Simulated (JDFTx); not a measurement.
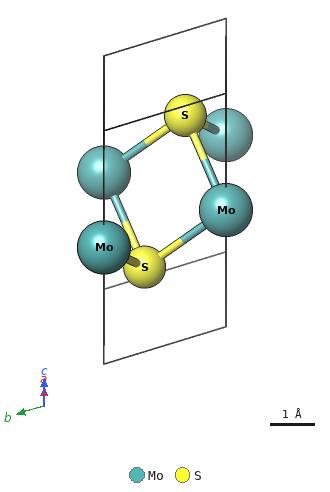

**Figure 1.** The structure as given in the input (ball-and-stick view of the cell of the calculation, seen at an oblique angle).

Single-point calculation of MoS2

- system: MoS2 (P-3m1, 3 atoms in the cell)
- method: Kohn-Sham DFT of a periodic cell, PBE, PseudoDojo-SR-PBE-0.5-standard, no spin polarisation (JDFTx 1.7.0 (patched build))

The structure derives from a Materials Project entry.

What the program printed:
```
*************** JDFTx 1.7.0 (patched build) ***************

Input parsed successfully to the following command list (including defaults):
[... the input with its defaults ...]

---------- Setting up symmetries ----------

Found 24 point-group symmetries of the bravais lattice
Found 12 space-group symmetries with basis
Applied RMS atom displacement 2.87511e-10 bohrs to make symmetries exact.

---------- Initializing the Grid ----------
R =
[      6.09902     -3.04951            0  ]
[            0      5.28191            0  ]
[            0            0      11.9288  ]
unit cell volume = 384.282
G =
[     1.0302   0.594783         -0  ]
[          0    1.18957          0  ]
[          0         -0   0.526722  ]
Minimum fftbox size, Smin = [  52  52  100  ]
Chosen fftbox size, S = [  54  54  100  ]

---------- Initializing tighter grid for wavefunction operations ----------
R =
[      6.09902     -3.04951            0  ]
[            0      5.28191            0  ]
[            0            0      11.9288  ]
unit cell volume = 384.282
G =
[     1.0302   0.594783         -0  ]
[          0    1.18957          0  ]
[          0         -0   0.526722  ]
Minimum fftbox size, Smin = [  36  36  68  ]
Chosen fftbox size, S = [  36  36  70  ]

---------- Exchange Correlation functional ----------
Initalized PBE GGA exchange.
Initalized PBE GGA correlation.

---------- Setting up pseudopotentials ----------
Width of ionic core gaussian charges (only for fluid interactions / plotting) set to 0

Reading pseudopotential file 'pseudo/Mo.upf':
  'Mo' pseudopotential, 'PBE' functional
  Generated using ONCVPSP code by D. R. Hamann
  14 valence electrons, 4 orbitals, 6 projectors, 1001 radial grid points, with lMax = 2
    4S    l: 0   occupation:  2.0   eigenvalue: -2.364714
    4P    l: 1   occupation:  6.0   eigenvalue: -1.414320
    4D    l: 2   occupation:  5.0   eigenvalue: -0.137921
    5S    l: 0   occupation:  1.0   eigenvalue: -0.150182
  Core radius for overlap checks: 1.35 bohrs.

Reading pseudopotential file 'pseudo/S.upf':
  'S' pseudopotential, 'PBE' functional
  Generated using ONCVPSP code by D. R. Hamann
  6 valence electrons, 2 orbitals, 6 projectors, 1001 radial grid points, with lMax = 2
    3S    l: 0   occupation:  2.0   eigenvalue: -0.634163
    3P    l: 1   occupation:  4.0   eigenvalue: -0.257567
  Core radius for overlap checks: 1.43 bohrs.

Initialized 2 species with 3 total atoms.

Folded 1 k-points by 4x4x2 to 32 k-points.

---------- Setting up k-points, bands, fillings ----------
Reduced to 8 k-points under symmetry.
Computing the number of bands and number of electrons
Calculating initial fillings.
nElectrons:  26.000000   nBands: 19   nStates: 8

----- Setting up reduced wavefunction bases (one per k-point) -----
average nbasis = 4642.156 , ideal nbasis = 4643.375

---------- Setting up ewald sum ----------
Optimum gaussian width for ewald sums = 2.415126 bohr.
Real space sum over 1183 unit cells with max indices [  6  6  3  ]
Reciprocal space sum over 2299 terms with max indices [  5  5  9  ]

---------- Allocating electronic variables ----------
Initializing wave functions:  linear combination of atomic orbitals
Note: number of bands (19) exceeds available atomic orbitals (18)
Mo pseudo-atom occupations:   s ( 2 2 )  p ( 6 )  d ( 4 )
S pseudo-atom occupations:   s ( 2 )  p ( 4 )
	FillingsUpdate:  mu: +0.659066945  nElectrons: 26.000000
LCAOMinimize: Iter:   0  F: -88.5786133803087239  |grad|_K:  3.803e-02  alpha:  1.000e+00
LCAOMinimize: 	Step increased F by 1.480526e-01, reducing alpha to 3.723638e-02.
	FillingsUpdate:  mu: +0.565867623  nElectrons: 26.000000
LCAOMinimize: Iter:   1  F: -88.7364904220913502  |grad|_K:  3.247e-02  alpha:  3.724e-02  linmin: -2.126e-01  cgtest:  8.242e-01
[... 18 lines of inner loops ...]
LCAOMinimize: Iter:   8  F: -88.8962433700876460  |grad|_K:  2.446e-05  alpha:  4.356e-01  linmin: -1.547e-05  cgtest: -5.616e-04
	FillingsUpdate:  mu: +0.375803943  nElectrons: 26.000000
LCAOMinimize: Iter:   9  F: -88.8962435944835647  |grad|_K:  3.345e-06  alpha:  2.588e-01  linmin: -1.124e-03  cgtest: -2.772e-04
LCAOMinimize: Converged (|Delta F|<1.000000e-06 for 2 iters).

-------- Electronic minimization -----------
Will mix electronic density at each iteration.
	FillingsUpdate:  mu: +0.375803943  nElectrons: 26.000000
	FillingsUpdate:  mu: +0.365475030  nElectrons: 26.000000
SCF: Cycle:  0   F: -88.964073490879272   dF: -6.783e-02   |Residual|: 1.446e-01   |deigs|: 9.622e-02
	FillingsUpdate:  mu: +0.371399723  nElectrons: 26.000000
SCF: Cycle:  1   F: -89.036762469534551   dF: -7.269e-02   |Residual|: 7.694e-02   |deigs|: 8.520e-03
	FillingsUpdate:  mu: +0.367505166  nElectrons: 26.000000
SCF: Cycle:  2   F: -89.045260146562768   dF: -8.498e-03   |Residual|: 3.261e-02   |deigs|: 9.398e-03
	FillingsUpdate:  mu: +0.371783892  nElectrons: 26.000000
SCF: Cycle:  3   F: -89.050503669425396   dF: -5.244e-03   |Residual|: 1.650e-02   |deigs|: 5.095e-03
	FillingsUpdate:  mu: +0.372786642  nElectrons: 26.000000
SCF: Cycle:  4   F: -89.050097454935838   dF: +4.062e-04   |Residual|: 9.797e-03   |deigs|: 1.253e-03
	FillingsUpdate:  mu: +0.373323077  nElectrons: 26.000000
SCF: Cycle:  5   F: -89.050575993989327   dF: -4.785e-04   |Residual|: 2.159e-03   |deigs|: 6.171e-04
	FillingsUpdate:  mu: +0.373446697  nElectrons: 26.000000
SCF: Cycle:  6   F: -89.050588185742683   dF: -1.219e-05   |Residual|: 7.012e-04   |deigs|: 1.523e-04
	FillingsUpdate:  mu: +0.373600418  nElectrons: 26.000000
SCF: Cycle:  7   F: -89.050591250025846   dF: -3.064e-06   |Residual|: 2.461e-04   |deigs|: 1.560e-04
	FillingsUpdate:  mu: +0.373647428  nElectrons: 26.000000
SCF: Cycle:  8   F: -89.050591788409506   dF: -5.384e-07   |Residual|: 1.142e-04   |deigs|: 4.888e-05
	FillingsUpdate:  mu: +0.373638096  nElectrons: 26.000000
SCF: Cycle:  9   F: -89.050591965428652   dF: -1.770e-07   |Residual|: 1.263e-04   |deigs|: 1.257e-05
	FillingsUpdate:  mu: +0.373636278  nElectrons: 26.000000
SCF: Cycle: 10   F: -89.050592044063450   dF: -7.863e-08   |Residual|: 5.099e-05   |deigs|: 1.150e-05
	FillingsUpdate:  mu: +0.373633643  nElectrons: 26.000000
SCF: Cycle: 11   F: -89.050592070214790   dF: -2.615e-08   |Residual|: 2.307e-05   |deigs|: 6.681e-06
	FillingsUpdate:  mu: +0.373632989  nElectrons: 26.000000
SCF: Cycle: 12   F: -89.050592079639884   dF: -9.425e-09   |Residual|: 1.724e-05   |deigs|: 7.367e-06
	FillingsUpdate:  mu: +0.373630885  nElectrons: 26.000000
SCF: Cycle: 13   F: -89.050592084187329   dF: -4.547e-09   |Residual|: 5.629e-06   |deigs|: 4.697e-06
	FillingsUpdate:  mu: +0.373631502  nElectrons: 26.000000
SCF: Cycle: 14   F: -89.050592085682993   dF: -1.496e-09   |Residual|: 6.843e-06   |deigs|: 1.268e-06
	FillingsUpdate:  mu: +0.373631060  nElectrons: 26.000000
SCF: Cycle: 15   F: -89.050592086615453   dF: -9.325e-10   |Residual|: 2.151e-06   |deigs|: 1.935e-06
	FillingsUpdate:  mu: +0.373631243  nElectrons: 26.000000
SCF: Cycle: 16   F: -89.050592086862395   dF: -2.469e-10   |Residual|: 1.956e-06   |deigs|: 6.145e-07
SCF: Converged (|Delta E|<1.000000e-09 for 2 iters).

Setting wave functions to eigenvectors of Hamiltonian
Converging empty states (this may take a while): |deigs|: 1.905e-06

# Stress tensor in Cartesian coordinates [Eh/a0^3]:
[ -7.90095e-05            0            0  ]
[            0 -7.90095e-05            0  ]
[            0            0 -3.81599e-05  ]

# Ionic positions in lattice coordinates:
ion Mo   0.000000000000000   0.000000000000000   0.500000000000000 1
ion S   0.666666666666667   0.333333333333333   0.744680680000000 1
ion S   0.333333333333333   0.666666666666667   0.255319320000000 1

# Forces in Cartesian coordinates:
force Mo   0.000000000000000   0.000000000000000   0.000000000000000 1
force S   0.000000000000000  -0.000000000000000   0.001239340477726 1
force S   0.000000000000000   0.000000000000000  -0.001239340477726 1

# Energy components:
   Eewald =      -57.0820386635781531
       EH =       28.9289685358108493
     Eloc =      -89.1971162729682874
      Enl =       11.6108467331439194
      Exc =      -16.5933193514216413
 Exc_core =        3.2988063042678233
       KE =       29.9846864703421616
-------------------------------------
     Etot =      -89.0491662444033238
       TS =        0.0014258424590749
-------------------------------------
        F =      -89.0505920868623946

IonicMinimize: Iter:   0  F: -89.050592086862395  |grad|_K:  5.842e-04
IonicMinimize: None of the convergence criteria satisfied after 0 iterations.

#--- Lowdin population analysis ---
# oxidation-state Mo +0.374
# oxidation-state S -0.094 -0.094

Dumping 'run.eigStats' ...
	eMin: -1.897054 at state 0 ( [ +0.000000 +0.000000 +0.000000 ] spin 0 )
	HOMO: +0.373181 at state 7 ( [ +0.250000 +0.250000 +0.500000 ] spin 0 )
	mu  : +0.373630
	LUMO: +0.375544 at state 7 ( [ +0.250000 +0.250000 +0.500000 ] spin 0 )
	eMax: +0.671061 at state 6 ( [ +0.250000 +0.250000 +0.000000 ] spin 0 )
	HOMO-LUMO gap: +0.002363
	Optical gap  : +0.002363 at state 7 ( [ +0.250000 +0.250000 +0.500000 ] spin 0 )
Done!
```

This output came from the following input.

Input file:
```
lattice Hexagonal 6.0990240984 11.9288459328
coords-type Lattice
ion Mo     0.0000000000     0.0000000000     0.5000000000 1
ion S      0.6666666667     0.3333333333     0.7446806800 1
ion S      0.3333333333     0.6666666667     0.2553193200 1

ion-species pseudo/Mo.upf
ion-species pseudo/S.upf
elec-cutoff 40 320
elec-ex-corr gga-PBE
kpoint-folding 4 4 2
elec-smearing Fermi 0.0018374661
elec-n-bands 19
electronic-SCF nIterations 100 energyDiffThreshold 1e-09
electronic-minimize nIterations 30 energyDiffThreshold 1e-7
converge-empty-states yes
forces-output-coords Cartesian

dump-name run.$VAR
dump End Ecomponents EigStats BandEigs Kpoints Forces Stress State ElecDensity Dtot KEdensity
```

Run as:
```bash
jdftx -c 1 -i MoS2.in -o MoS2.out
```

Summary:

```json
{"quantity": "outcome", "value": "converged"}
{"quantity": "space group (tolerance 0.01 Å)", "value": "P-3m1 (164)"}
{"quantity": "electrons treated", "value": "26"}
{"quantity": "free energy", "value": "−2423.1901 eV"}
{"quantity": "Fermi energy", "value": "10.167 eV"}
{"quantity": "gap on the k-point mesh", "value": "none (metallic)"}
{"quantity": "pressure", "value": "1.92 GPa"}
{"quantity": "largest force (length of the vector)", "value": "0.064 eV/Å"}
{"quantity": "hardware", "value": "1 thread of Arm Neoverse V2, 24 GiB of memory available, shared host"}
{"quantity": "wall time", "value": "46 s"}
{"quantity": "peak memory", "value": "0.14 GiB"}
```

Notes:

Points of doubt noted for this run: coarse mesh. The k-point mesh is coarse for a cell of this size, so the results may not be converged.
